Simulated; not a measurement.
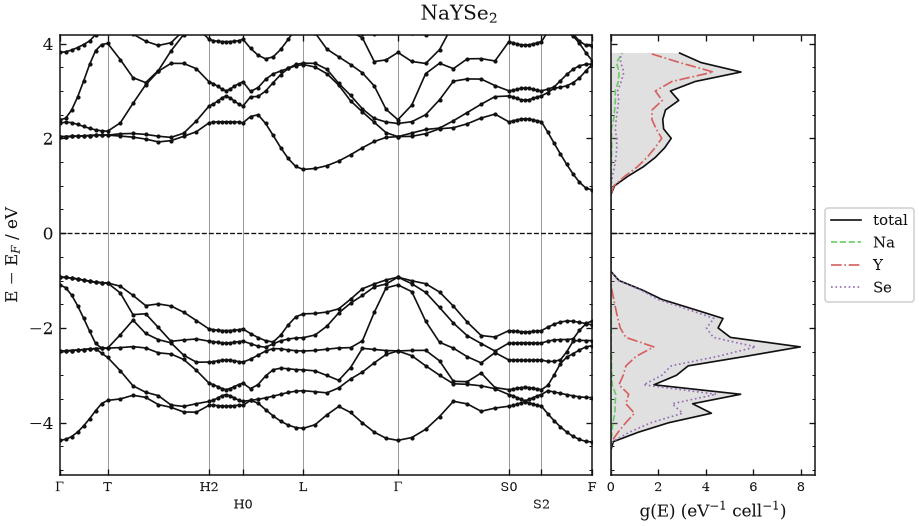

Band structure and density of states of NaYSe2, space group R-3m, 4 atoms in the cell. DFT, PBE, PAW with the program's default frozen-core files, scalar-relativistic, no spin polarisation, 9×9×9 k mesh, 420 eV cutoff, Fermi-Dirac smearing of 0.01 eV. Energies are counted from the Fermi level. The path runs straight from each named point to the next. The partial curves are projected on Löwdin-orthogonalised atomic shells.

A semiconductor. The gap along this path is 1.84 eV and indirect, from the valence-band top at Γ to the conduction-band bottom at F; the smallest direct gap is 2.76 eV, at F. Two bands meet at the valence-band top at Γ: it is doubly degenerate (spin aside). The next level lies only 0.16 eV lower. The top valence band spans 1.4 eV and the lowest conduction band 1.6 eV. The direct gaps are 4.41 eV at S2, 2.97 eV at Γ and 3.12 eV at T.

The run behind this (4 atoms in its input) took 54 s (wall time) on one thread (processor not recorded). Command: `dft run input.yaml --threads 1 --pin off --max-ram 3072MiB --backend cpu --events-out ev --progress --plain --runs-dir out`. The program was a development build.
